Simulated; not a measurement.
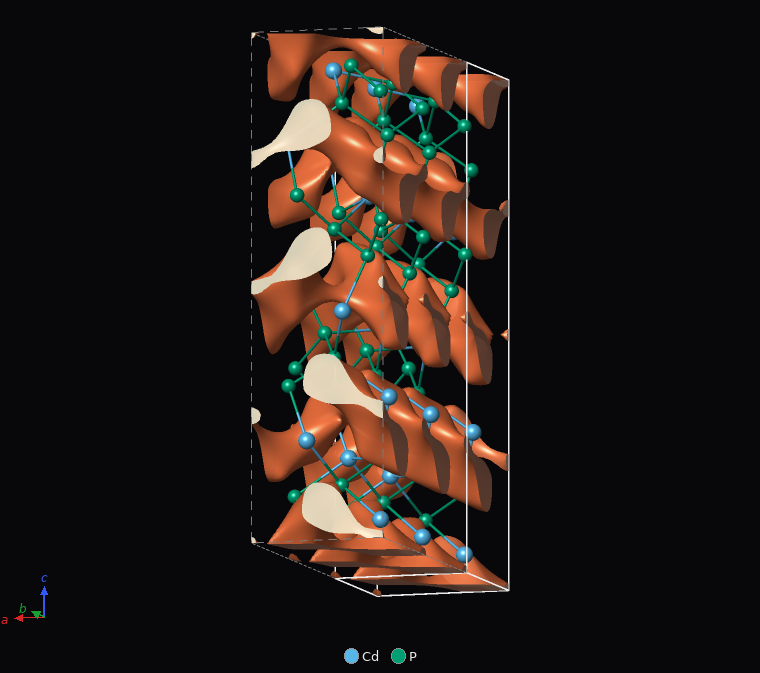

Crystal voids of CdP$_{2}$ (P4_32_12, No. 96): the orange surface encloses the regions where the procrystal electron density, the sum of the densities of spherically averaged neutral Hartree-Fock atoms, is below 0.007 e/bohr³ (1×3×1 cells, view from a free direction). No self-consistent density enters. Pale faces close the region where the drawn box cuts it. From Rb on the atoms have core potentials, so only their outer electrons count. The usual level for crystal voids is 0.002 e/bohr³; this crystal has almost no region below it, so a higher level is used, which marks the interstitial space of lowest density.

Source of the atomic positions: the geometry relaxed with DFT PBE, scalar-relativistic, plane waves, PAW.

Space group P4_32_12 (No. 96). a = 5.358 Å, b = 5.358 Å, c = 19.981 Å, α = 90.00°, β = 90.00°, γ = 90.00°
```
atom  site  symmetry       x       y       z
  Cd    8b         1  0.3469  0.8727  0.4515
   P    8b         1  0.5235  0.5199  0.3741
   P    8b         1  0.7869  0.3080  0.0652
```

What share of the cell is void by this measure?

The voids take about 16 % of the cell (94 Å³ of 573.6 Å³) and are bounded by about 240 Å² of surface per cell.

Are the voids connected in the whole crystal?

Where they connect, they form a two-dimensional network in layers parallel to (001).

How low does the density fall, and where?

To about 0.0028 e/bohr³ near 0.22, 0.22, 0.00 (fractional), 2.6 Å from the nearest nucleus.

At what density do the voids first join through the crystal?

At about 0.0035 e/bohr³, as one-dimensional channels along [1-10] and its symmetry equivalents, which do not meet.

Timing: the PBE cell relaxation behind this (24 atoms in its input) took 7 min of wall time on one thread of Intel Xeon 6975P-C (Granite Rapids), with a peak memory of 1.6 GiB. Launch command: `dft run input.yaml --threads 1 --pin off --max-ram 2560MiB --backend cpu --events-out ev --progress --plain --runs-dir out`. The host was shared, so the time is rough. The program was a development build.
